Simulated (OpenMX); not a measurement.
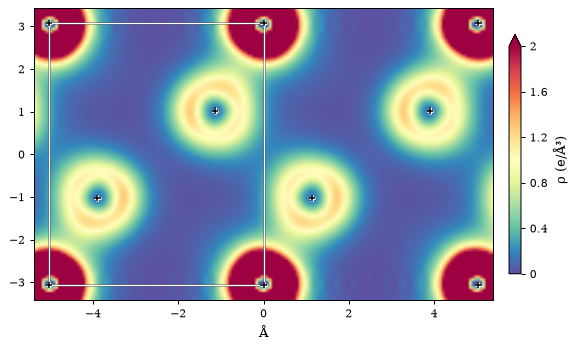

The valence charge density (pseudo) on a plane through atoms (crosses mark nuclei in the plane).

The calculation used Kohn-Sham DFT of a periodic cell, PBE, OpenMX 2013 PBE set in OpenMX.

Candidates:
A. PtS₂, a = 3.54 Å, b = 3.54 Å, c = 5.04 Å, α = 90.00°, β = 90.00°, γ = 120.00°. Space group P-3m1; not relaxed (largest force 1.6 eV/Å); computed pressure about 14 GPa in this cell.
B. Mo, a = 3.17 Å, b = 3.17 Å, c = 3.17 Å, α = 90.00°, β = 90.00°, γ = 90.00°. Space group Im-3m; a cell that goes back to a database of computed crystals (as listed there, or changed since), not necessarily the ambient phase; computed pressure about 3 GPa in this cell.
C. HfN, a = 4.51 Å, b = 4.51 Å, c = 4.51 Å, α = 90.00°, β = 90.00°, γ = 90.00°. Space group Fm-3m; computed pressure about 8 GPa in this cell.

Which candidate gave the map?

Answer. Candidate A: PtS₂ on the (110) plane of the conventional cell, which holds Pt and S. Pt–S (2.34 Å): ρ at the midpoint is about 0.7 e/Å³.

Wall time of the runs: PBE band structure (2 runs), 35 to 86 s each on one thread of Arm Neoverse V1; PBE single point (3 atoms), 2.4 min on one thread of Arm Neoverse V2. Launch command of the longest: `openmx PtS2.dat -nt 1 > PtS2.std`. Each time covers all that its run computed. The hosts were shared with other jobs, which can slow a run.
